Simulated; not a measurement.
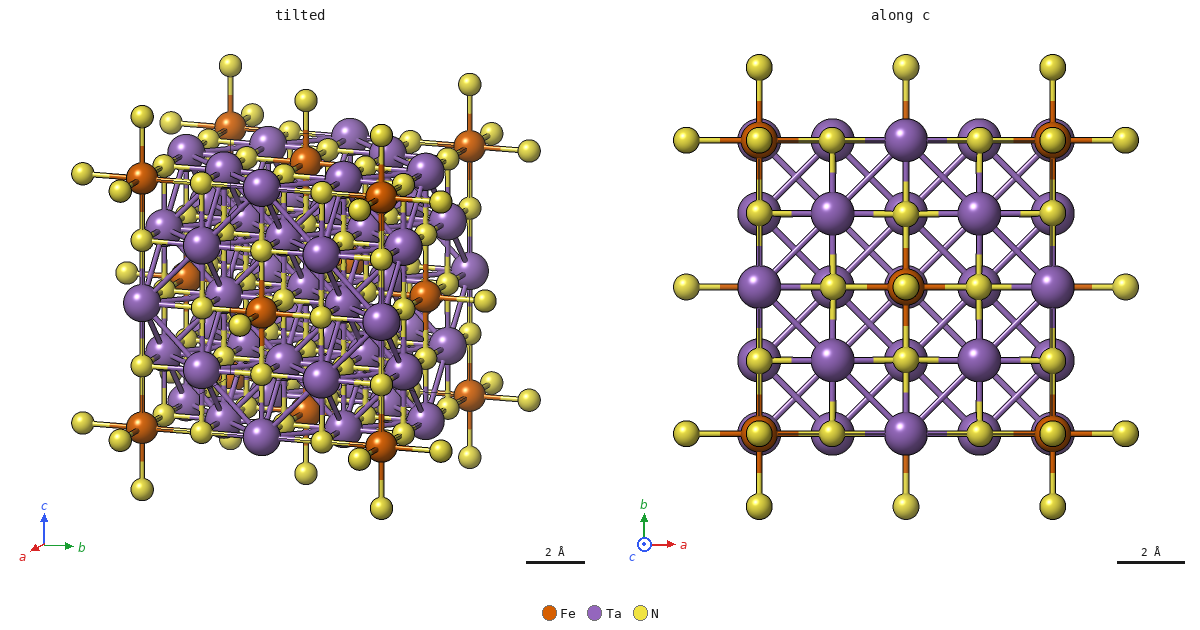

Shown here is a ball-and-stick view of the crystal, taken slightly off an axis and along the c axis. One conventional unit cell is outlined, and atoms on its boundary appear in each equivalent place. Some atoms of the next cells are drawn as well.

Summary of the structure:

The stoichiometry is Ta$_{7}$FeN$_{8}$. The symmetry is that of Fm-3m (No. 225), on a face-centred cubic lattice. With Z = 4, the cell contains 28 Ta, 4 Fe, 32 N.

The cell started as a structure as deposited in the Crystallography Open Database, repeated into a supercell with a point defect put in. The atoms were relaxed in a fixed cell with the program, DFT PBE, scalar-relativistic, plane waves, PAW.

Time and hardware: the PBE relaxation behind this (16 atoms in its input) took 10 s of wall time on 4 threads of AMD EPYC 9R45 (Zen 5), with a peak memory of 0.92 GiB. The host was shared, so the time is rough. The program was a development build.
